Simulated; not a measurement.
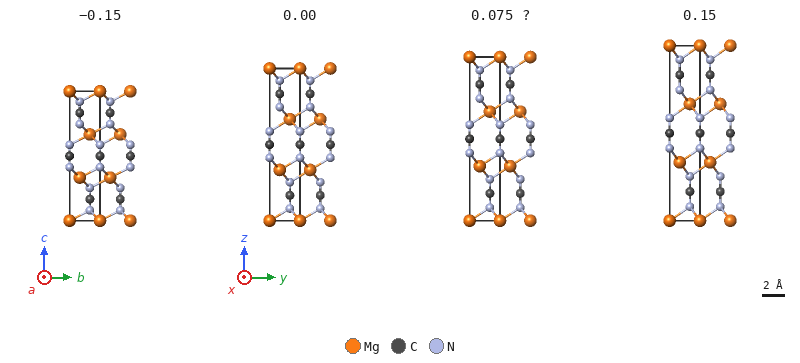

A scan of solid MgCN$_{2}$ (R-3m): the cell is strained along z alone, with the atoms kept at their fractional coordinates. x, y and z are the Cartesian axes of the input. Style: ball-and-stick. Shown: the conventional cell (3 times the calculation's cell), repeated 2 × 2 × 1 with one cell outlined, along the a axis. Lengths and directions refer to the drawn axes.

Method: DFT PBE, scalar-relativistic, plane waves, PAW. Set-up: plane-wave cutoff 420 eV; k-point mesh 9 × 9 × 9; occupations gaussian; smearing width 0.05 eV; no spin polarisation. Energies (free energies at the smearing named) are counted from the cell as listed in its source, which wasn't relaxed.

```
 strain  ΔE (meV/atom)
−0.1500           1308
−0.1125            683
−0.0750            288
−0.0375             74
 0.0000              0
 0.0375             35
 0.0750              ?
 0.1125            331
 0.1312            439
 0.1500            557
```

**Fill in the missing row.**

A straight line between the two neighbours gives 183 meV/atom. A cubic through the four nearest rows (0.0000, 0.0375, 0.1125, 0.1312) gives, with Lagrange weights, (−0.1428)(0) + (0.5998)(35) + (1.0018)(331) + (−0.4588)(439) = 151 meV/atom. The calculation gives 152 meV/atom, so the cubic is 1 meV/atom too low and the straight line 31 meV/atom too high, as the curve bends upwards here.

The whole profile:

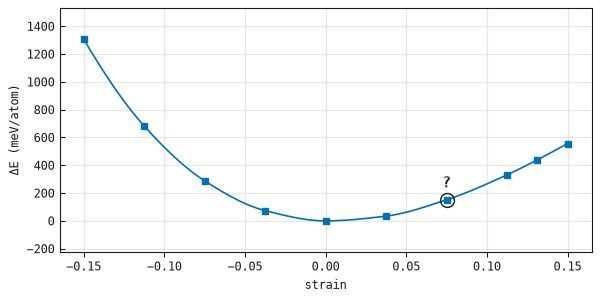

Time and hardware: 10 of the runs behind this (PBE single point; inputs of 4 atoms) took 2.3 to 2.8 s of wall time each (median 2.5 s), on one thread (processor not recorded). The program was a development build.
